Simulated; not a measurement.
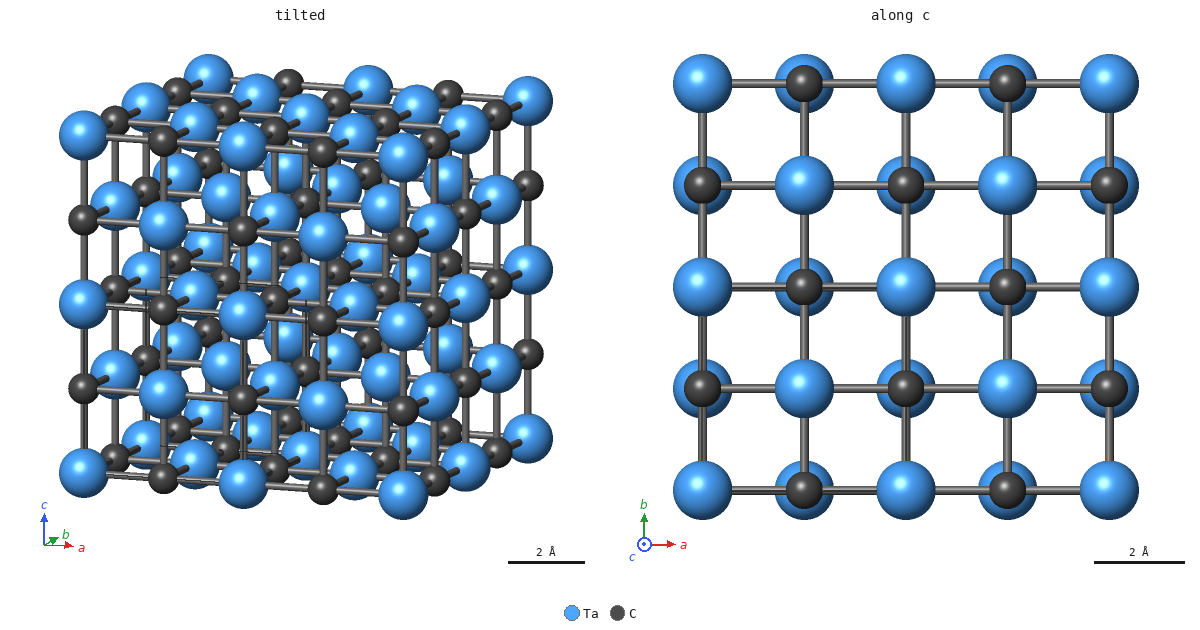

Ball-and-stick drawing of the structure, looking slightly off an axis and along the c axis. The drawing covers 2×2×2 cells, and the solid lines enclose one conventional unit cell.

Describe the arrangement of the atoms.

It has the composition Ta$_{4}$C$_{3}$. The lattice is primitive cubic and the space group Pm-3m (No. 221). The cell has 7 atoms, namely 4 Ta, 3 C. C bonds to six Ta in an octahedral arrangement at about 2.3 Å. Ta takes two kinds of site: 3c with four C in a square planar arrangement at about 2.3 Å; 1a with six C in an octahedral arrangement at about 2.3 Å. Not all metal-metal contacts are counted. The bonds build a three-dimensional framework.

Starting structure: a structure listed in the Materials Project. The cell was then strained or its atoms displaced on purpose. A calculation with the program used it as input.

At this level of theory the cell isn't at rest (stretched, at -15 GPa), so its distances can differ from those at equilibrium, the more so the softer the solid.

Timing: a run of the PBE single point behind this (7 atoms in its input) took 18 s of wall time on 2 threads of Intel Xeon at 2.5 GHz (Skylake/Cascade Lake), with a peak memory of 0.43 GiB. The host was shared with other jobs. The program was a development build.
